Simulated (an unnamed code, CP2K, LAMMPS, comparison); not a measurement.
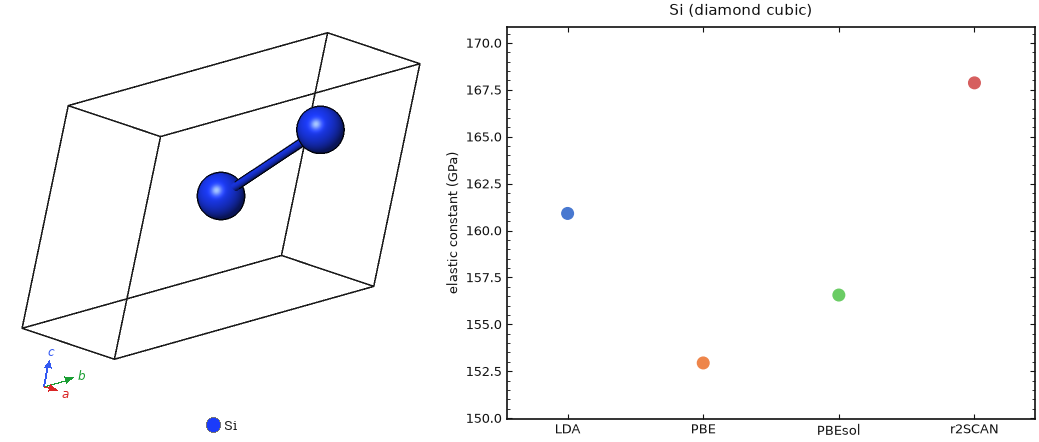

The plot gives the elastic constant C11 of Si (diamond cubic), space group Fd-3m (No. 227) by several levels of theory; the measured value is left out. The cell is drawn beside the plot.

Structure:
```yaml
crystal:
  lattice:
    - [0.00000, 2.71356, 2.71356]
    - [2.71356, 0.00000, 2.71356]
    - [2.71356, 2.71356, 0.00000]
  atoms:
    - { symbol: Si, position: [0.75000, 0.75000, 0.75000] }
    - { symbol: Si, position: [0.50000, 0.50000, 0.50000] }
```

Computed with the unnamed code: density functional and related methods for the ideal system with static nuclei, beside a published experiment.

```json
{"setting": "measurement temperature", "value": "300 K"}
```

The measurement: picosecond acoustics phonon imaging; undoped single-crystal [100] platelet, 42 um thick, Al coated.

Settings: LDA: 420 eV, k mesh 12×12×12, own relaxed cell; PBE: 420 eV, k mesh 10×10×10, own relaxed cell; PBEsol: 420 eV, k mesh 12×12×12, own relaxed cell; r2SCAN: 500 eV, k mesh 10×10×10, own relaxed cell.

Where a cell is printed it is the start; the values come from the cell relaxed at the level named.

> What does the experiment give, and which level comes nearest?

The measured value is 165.7 GPa. Nearest: r2SCAN. From nearest to farthest: r2SCAN 167.9 (+1.3 %); LDA 160.9 (−2.9 %); PBEsol 156.6 (−5.5 %); PBE 152.9 (−7.7 %) (values in GPa). The measurement lies within the span of the levels.

Keep in mind: about the measurement: Fit of group-velocity curves to imaging pattern; fast transverse mode not detected; values printed as those used for the overlaid curves, close to literature ultrasonic values; about the measurement and the calculation: same tensor component in the cubic axes; adiabatic room-temperature value beside the static one, though the printed value is close to the literature ultrasonic one; runs made as convergence tests (coarser mesh, lower cutoff, thinner slab) are left out here.

Notes kept with the whole set of runs made for this paper; some concern runs or levels that aren't shown here:
- Warning in the output of PBE, cutoff lowered to 240 eV elastic on 10×10×10: Warning: basis.ecutwfc = 240 eV is below the records' recommended 420 eV, and the density's cutoff is lower with it unless basis.ecutrho_ratio is high enough to keep the records' density cutoff: compare with a run at a higher cutoff
- Levels with a program named in square brackets are cheap methods (force fields, semi-empirical and tight-binding models, small bases), run as shipped; force fields were fitted by their makers to measured properties of such substances, so their agreement is no prediction.
- Some levels began from another cell of the same structure; their results are brought to the same axes.
- The levels marked 'coarse k mesh' or 'cutoff lowered' are unconverged on purpose, to show what the saving costs.
- The runs used are flagged as follows: the cutoff lies below the one recommended for the datasets (PBE, cutoff lowered to 240 eV elastic on 10×10×10).
- A check of the database entry that serves as start cell says: about 0.1 % short. It is no reference to that extent; relaxed levels don't depend on it.

Run times: PBE single point in the unnamed code (6 runs), 0.91 to 1.2 s each on 2 threads; PBEsol cell relaxation in the unnamed code, 1.7 s on 2 threads; r2SCAN cell relaxation in the unnamed code, 5.1 s on one thread; PBE+D3(BJ) cell relaxation in the unnamed code, 5.5 s on one thread; LDA elastic-constant run in the unnamed code, 39 s on one thread; PBEsol elastic-constant run in the unnamed code, 64 s on one thread. Each time covers all that its run computed. Some hosts were shared, and the unnamed code was a development build.
